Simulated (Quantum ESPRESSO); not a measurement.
## Energy of SnO along an even scaling of the cell

System: SnO (P4/nmm, 4 atoms in the cell).
Method: Kohn-Sham DFT of a periodic cell, PBEsol, GBRV 1.5 PBEsol, no spin polarisation (Quantum ESPRESSO 7.5).

The 7 runs differ only in the geometry, by an even scaling of the cell at fixed fractional positions. The structure derives from a Materials Project entry.

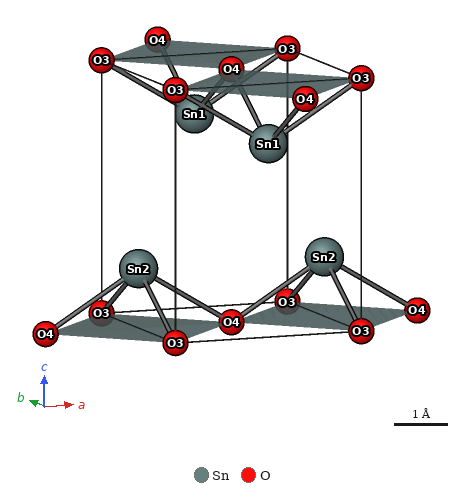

Figure 1. The structure of run 4 (polyhedral view of the cell of the calculation, seen slightly off an axis; polyhedra are completed across the faces of the cell; atoms are numbered from 1 in the order of the input).

### Input of run 4
```
&CONTROL
  calculation = 'scf'
  prefix = 'pwscf'
  outdir = './tmp'
  pseudo_dir = './pseudo'
  tstress = .true.
  disk_io = 'nowf'
/
&SYSTEM
  ibrav = 0
  nat = 4
  ntyp = 2
  ecutwfc = 68
  ecutrho = 544
  nbnd = 28
  occupations = 'smearing'
  smearing = 'fd'
  degauss = 0.00367493
/
&ELECTRONS
  conv_thr = 8d-10
  electron_maxstep = 120
  mixing_beta = 0.5
/
ATOMIC_SPECIES
Sn   118.7100 sn_pbesol_v1.4.uspp.F.UPF
O     15.9990 o_pbesol_v1.2.uspp.F.UPF
CELL_PARAMETERS angstrom
   3.8136952200    0.0000000000    0.0000000000
   0.0000000000    3.8136952200    0.0000000000
   0.0000000000    0.0000000000    4.8869133000
ATOMIC_POSITIONS crystal
Sn     0.5000000000    0.0000000000    0.7646261400
Sn     0.0000000000    0.5000000000    0.2353738600
O      0.0000000000    0.0000000000    0.0000000000
O      0.5000000000    0.5000000000    0.0000000000
K_POINTS automatic
7 7 6 0 0 0
```

Command:
```bash
OMP_NUM_THREADS=1 mpirun -n 2 pw.x -nk 2 -in pw.in > pw.out
```

Lattice vectors (Å) and fractional positions of run 4:
```
   3.813695    0.000000    0.000000
   0.000000    3.813695    0.000000
   0.000000    0.000000    4.886913
Sn  0.500000  0.000000  0.764626
Sn  0.000000  0.500000  0.235374
O   0.000000  0.000000  0.000000
O   0.500000  0.500000  0.000000
```

Run 2 differs from it as follows:
```diff
-   3.8136952200    0.0000000000    0.0000000000
-   0.0000000000    3.8136952200    0.0000000000
-   0.0000000000    0.0000000000    4.8869133000
+   3.7621524798    0.0000000000    0.0000000000
+   0.0000000000    3.7621524798    0.0000000000
+   0.0000000000    0.0000000000    4.8208658347
```

### Results, with one run withheld

```csv
run,volume per atom (Å³),"free energy per atom, from the lowest run given (meV)",pressure (GPa),gap on the mesh (eV)
1,16.703,18.24,6.03,0.15
2,17.058,?,?,?
3,17.414,1.31,1.43,0.30
4,17.769,0.00,−0.54,0.37
5,18.125,2.84,−2.28,0.43
6,18.480,9.39,−3.87,0.50
7,18.835,19.26,−5.30,0.56
```

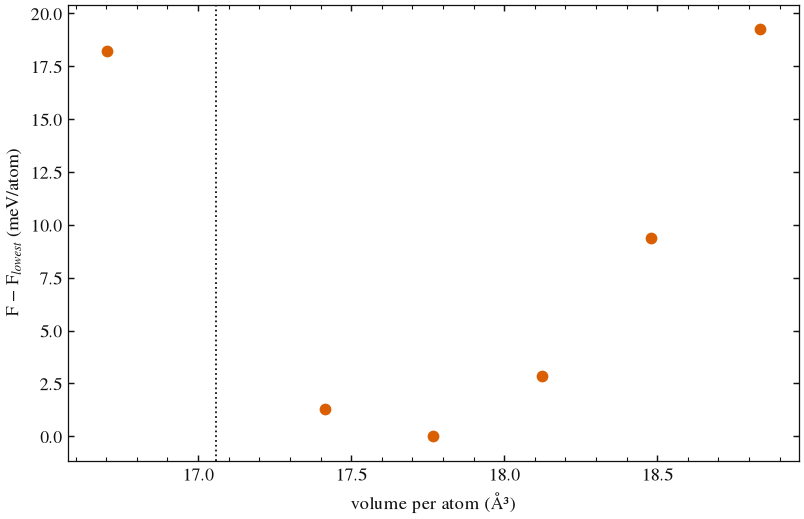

Figure 2. Free energy per atom of the runs given; the dotted line marks run 2.

Fit the runs given and predict run 2.

A cubic polynomial in V^(−2/3) (the Birch–Murnaghan form), fitted to the 6 runs given, misses them by at most 0.01 meV per atom. With x = V^(−2/3) − 0.14633 Å⁻², it reads F = 0.37879 − 996.48 x + 5.4135e+05 x² + 5.865e+05 x³ (meV per atom). At run 2 it gives 7.22 meV per atom, and the run itself gives 7.21. The slope of the fit gives a pressure −dF/dV of 3.78 GPa there, and the run prints 3.57 GPa. The two needn't agree exactly: the fit is approximate, and the printed stress carries an error of its own. The fit has its minimum at 17.698 Å³ per atom, where V d²F/dV² gives 94.7 GPa. Cell shape and fractional positions are held, so this is the stiffness under even scaling; the relaxed bulk modulus wasn't computed and can be far lower in a crystal of layers, chains or molecules like this one. The gap on the mesh goes, without turning, from 0.15 eV in run 1 to 0.56 eV in run 7; run 2 has 0.22 eV. These are gaps of this functional on this mesh, which can miss the band edges; they aren't the measured gap.

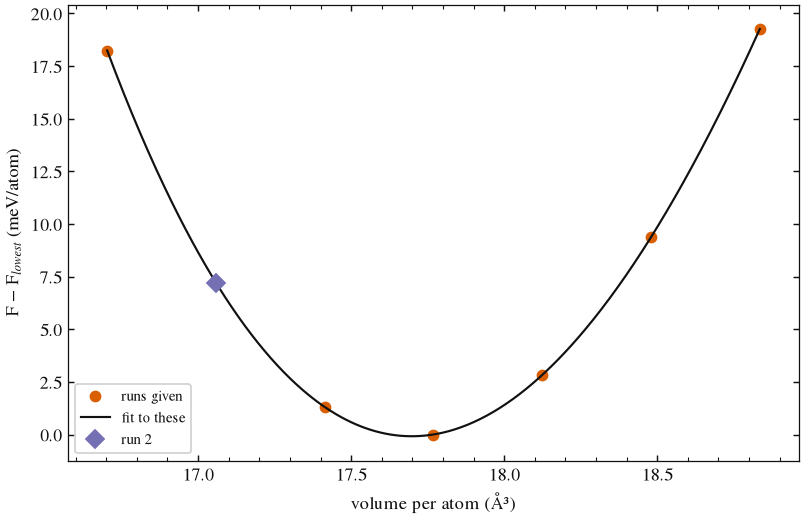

Figure 3. The fit and the withheld run.

### Some lines of the output (run 2)
```
[...]
     total energy              =    -382.34027409 Ry
     total energy              =    -382.37878848 Ry
     total energy              =    -382.38867421 Ry
     total energy              =    -382.38920103 Ry
     total energy              =    -382.38925786 Ry
     total energy              =    -382.38926464 Ry
     total energy              =    -382.38926561 Ry
     total energy              =    -382.38926573 Ry
     total energy              =    -382.38926572 Ry
     the Fermi energy is    10.4694 ev
!    total energy              =    -382.38926573 Ry
     The total energy is F=E-TS. E is the sum of the following terms:
     Computing stress (Cartesian axis) and pressure
          total   stress  (Ry/bohr**3)                   (kbar)     P=       35.73
```

Time and hardware: 7 timed runs behind this (PBEsol single point; inputs of 4 atoms) took 48 to 56 s of wall time each (median 50 s), on 2 MPI ranks of Arm Neoverse V2. The hosts were shared with other jobs, which can slow a run.
